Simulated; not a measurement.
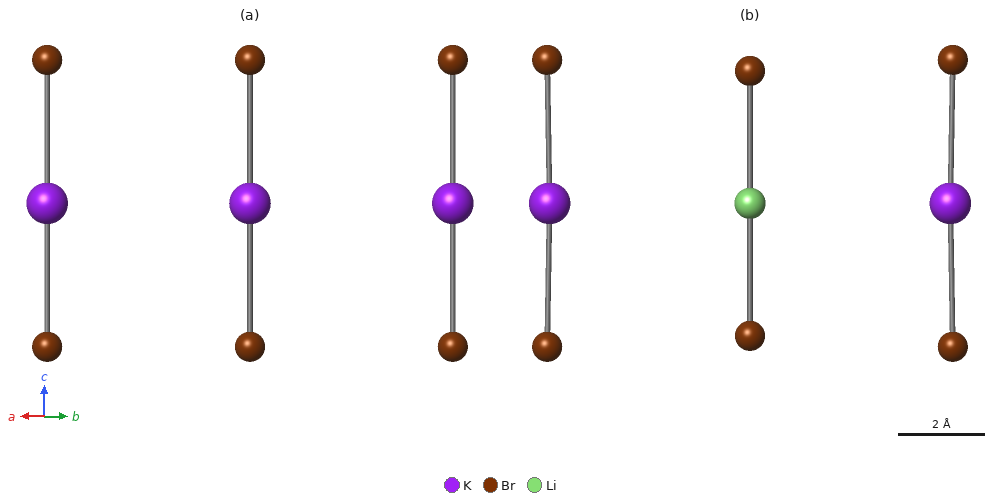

Left: perfect KBr. Right: the same region with one point defect, after relaxing the atoms in a supercell of 32 sites. Style: ball-and-stick. Shown: the atoms within 6.0 Å of one point, in a slice 3.4 Å thick across the line of sight, along [110].

The calculation used DFT PBE, scalar-relativistic, plane waves, PAW. Settings: plane-wave cutoff 420 eV; k-point mesh 2 × 2 × 2; occupations gaussian; smearing width 0.01 eV; mesh shifted by (0.5, 0.5, 0.5); collinear spin. The cell is small and the k-mesh coarse, so the numbers are rough. A uniform background neutralises the charged cell. The axes drawn are those of the host's conventional cell.

What kind of defect was made?

A potassium atom is replaced by lithium.

The charge state of the cell is −1.

How does the lattice respond?

In the host the K atom has 6 Br at 3.35 Å; the Li atom ends with 6 Br at 3.09 Å. Of the host's atoms, a bromine atom moves furthest from its site, by 0.26 Å.

Wall-clock times with 32 atoms in the input, where recorded: PBE single point, 6.9 s on 4 threads of Intel Xeon Platinum 8581C (Emerald Rapids); PBE relaxation, 43 s on 4 threads of Arm Neoverse V2. This isn't a like-for-like benchmark. The machines were shared, and the program was a development build.
